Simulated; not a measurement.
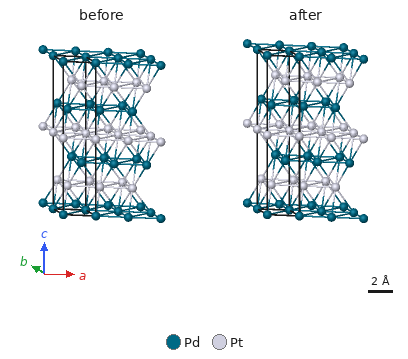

The structure of a crystal of PdPt (a generated structure, set up in R-3m) before (left) and after (right) a relaxation, at one scale.

The picture is a ball-and-stick view of the conventional cell (3 times the calculation's cell), repeated 3 × 2 × 1 with one cell outlined, seen slightly off an axis. Lengths and directions refer to the drawn axes.

Case: Ni → Pd on all its sites, cell and atoms relaxed.

All numbers below come from DFT PBE, scalar-relativistic, plane waves, PAW. (plane-wave cutoff 420 eV; k-point mesh 18 × 18 × 18; occupations gaussian; smearing width 0.1 eV; no spin polarisation; cell and atoms relaxed; force threshold 0.01 eV/Å; at most 60 steps)

### What changed between the two?

No atom moves by more than 0.005 Å relative to the cell. The volume changes by +1.3 %, with a = b 2.823 → 2.787 Å (−1.3 %), c 13.228 → 13.755 Å (+4.0 %). Some distances before and after: Pd–Pt 2.742 → 2.801 Å, Pt–Pt 2.823 → 2.787 Å, Pd–Pd 2.823 → 2.787 Å. The space group stays R-3m (No. 166). Over 3 accepted moves (5 points after the start) the energy falls by 16.2 meV per atom. All forces vanish by symmetry, so only the cell relaxes. Pressure: 3.23 GPa at the start and 0.00 GPa at the end. The line search rejected the trial step at point 2 of the run, counted from 0. The SCF was repeated once at an unchanged geometry on a basis and grid sized afresh for the cell, which shifted the energy by 0.1 meV per atom at most. The run took about 60 core-seconds on a shared host.
